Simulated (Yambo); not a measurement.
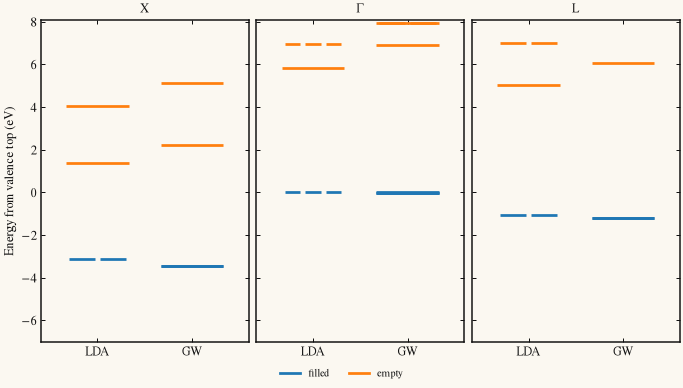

Levels at X, Γ and L in LDA and in GW, each set counted from its own valence top. Only the states that were corrected are drawn, so degenerate partners can be missing.

System: zincblende SiC, space group F-43m, 2 atoms in the primitive cell, volume scaled by a factor 1.04; cubic a = 4.415 Å. Starting point: LDA, PseudoDojo 0.4.1 SR LDA stringent, no spin polarisation, no spin-orbit coupling, 4×4×4 k mesh, 1116 eV cutoff, fixed occupations (Yambo 5.3.0). Many-body step: GW with frequency dependence of W plasmon pole, bands in the response 84, bands in the self-energy 84, cutoff of the response matrix 6 Ry and cutoff of exchange and Vxc 82 Ry.

What does GW do to the gap?

Answer. Over the k points that were corrected, the smallest gap goes from 1.36 eV in LDA (Γ to X) to 2.22 eV in GW (Γ to X), a change of +0.86 eV (+63 %).

What are the quasiparticle weights at the band edges?

Answer. The quasiparticle weight (renormalisation factor) lies between 0.79 and 0.83 for the top filled and first empty levels.

Is the correction a rigid shift of the empty levels?

Answer. Counted from the valence top, the lowest empty level moves by +0.86 eV at X, +1.06 eV at Γ and +1.05 eV at L; over the 8 points that were corrected the shifts run from +0.86 to +1.17 eV: a spread of 0.31 eV on a mean of 1.02 eV, so one scissor shift describes this level only roughly. The top filled level also moves against the valence top, by −0.37 eV at W.

```
k point  LDA direct gap (eV)  GW direct gap (eV)
      X                 4.48                5.69
      Γ                 5.83                6.89
      L                 6.09                7.27
```

The k mesh is coarse (spacing up to 0.62 Å⁻¹), so the values aren't converged. The screening block or the number of bands is too small for a converged GW gap. Between passes the levels were reset to the linearisation about the Kohn-Sham level, since this version mixes two points of expansion; the levels printed in its table differ. Bands, cutoffs and mesh are finite, so these values aren't at the basis limit.

Timing: the Yambo run behind this (2 atoms in its input) took 7.3 min of wall time on one thread of Arm Neoverse N1. The host was shared, so the time is rough. The ground-state run before it isn't counted.
